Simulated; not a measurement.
## Electronic structure of ZrAl$_{3}$ in real space

The calculation's input:

```
crystal:
  lattice:
    - [4.2275224968, -0.0056331045, 0.0408195981]
    - [-0.0056331045, 4.2320942918, -0.0026940935]
    - [0.0408195981, -0.0026940935, 4.2551573647]
  atoms:
    - { symbol: Zr, position: [-0.0005340572, -0.0081284485, -0.0064650318] }
    - { symbol: Al, position: [0.0134935184, 0.5107987344, 0.5002253819] }
    - { symbol: Al, position: [0.504578683, 0.0054238653, 0.5004458643] }
    - { symbol: Al, position: [0.4824594059, 0.4919058488, 0.0057937856] }
basis:
  ecutwfc: 420
kpoints:
  mp_grid: { grid: [10, 10, 10] }
hamiltonian:
  xc: pbesol
scf:
  occupations: { method: gaussian, width: 0.1 }
output:
  forces: true
  stress: true
  eigenvalues: true
  write_density: true
  write_potential: true
  elf: true
  volumetric_format: npy
```

Launched as:

```sh
dft run input.yaml --threads 1 --pin off --max-ram 1331MiB --backend cpu --events-out ev --progress --plain --runs-dir out
```

Below, planes, directions and counts refer to the conventional cell (a = 4.23 Å, b = 4.23 Å, c = 4.26 Å, α = 89.93°, β = 88.90°, γ = 89.85°).

Space group P1; a structure from a database of computed crystals, not necessarily the ambient phase; changed on purpose from its base cell (all atoms moved at random, cell strained at random); not relaxed (largest force 0.5 eV/Å); computed pressure about −10 GPa in this cell; computed without spin polarisation.

Computed with DFT PBEsol, scalar-relativistic, plane waves, PAW.

The density is the valence pseudo-density of a PAW calculation; it isn't the true density close to the nuclei.

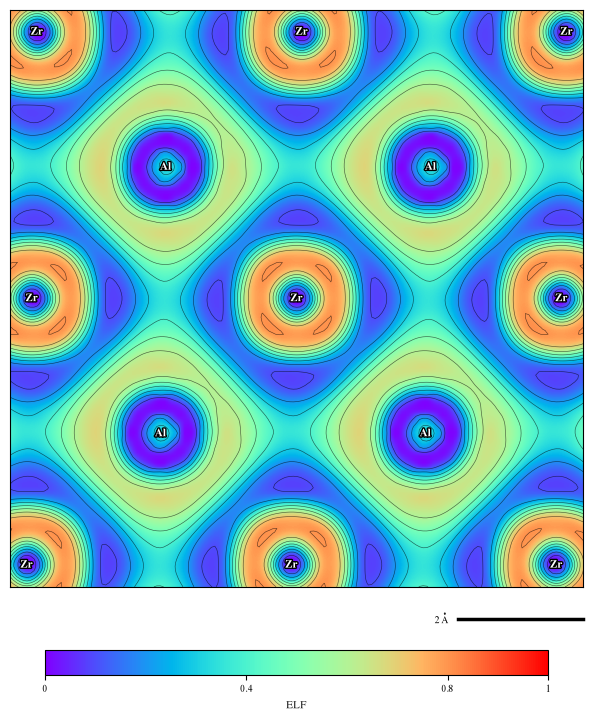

Figure 1. Electron localisation function on the (010) plane of the conventional cell.

Describe what can be read from this map.

Answer. The section cuts through Zr and Al sites. Zr–Al (2.97 Å): the ELF peaks at about 0.65 in the valence shell of Al, 1.0 Å from its nucleus, and is about 0.30 at the midpoint. Zr–Al (3.06 Å): the ELF peaks at about 0.60 in the valence shell of Al, 1.1 Å from its nucleus, and drops to about 0.15 between the two atoms. The features right at Zr lie inside the PAW spheres, where the map follows smoothed inner orbitals and isn't to be read closely.

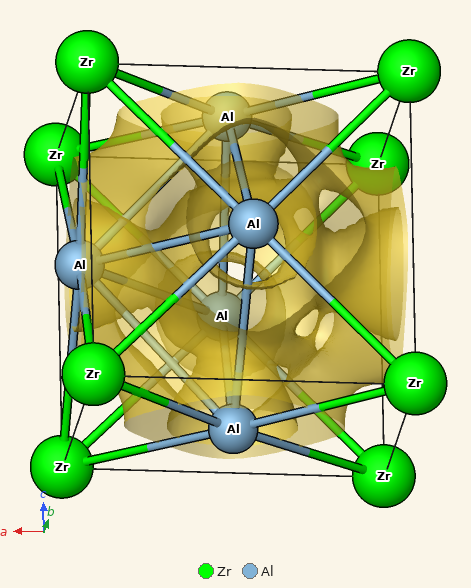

Figure 2. Isosurface of the electron localisation function at 0.55 (yellow), seen at an oblique angle. Only the valence region is drawn (cores and ρ < 0.01 e/Å³ removed). Sticks mark near contacts.

Where are the electrons localised?

Answer. The surface consists of one network that runs through the whole crystal, counted in one cell of 4 atoms. Any copies at cell faces, edges or corners count once. Profiles from the grid: Al–Al (2.86 Å): the ELF peaks at about 0.70 between the atoms. Zr–Al (2.92 Å): the ELF peaks at about 0.65 in the valence shell of Al, 1.0 Å from its nucleus, and is about 0.30 at the midpoint.

Does the calculation make it a metal, or give it a gap?

Answer. It has no gap at the Fermi level at this level of theory.

The PBEsol single point behind this (4 atoms in its input) took 2.3 min on one thread (processor not recorded). The program was a development build.
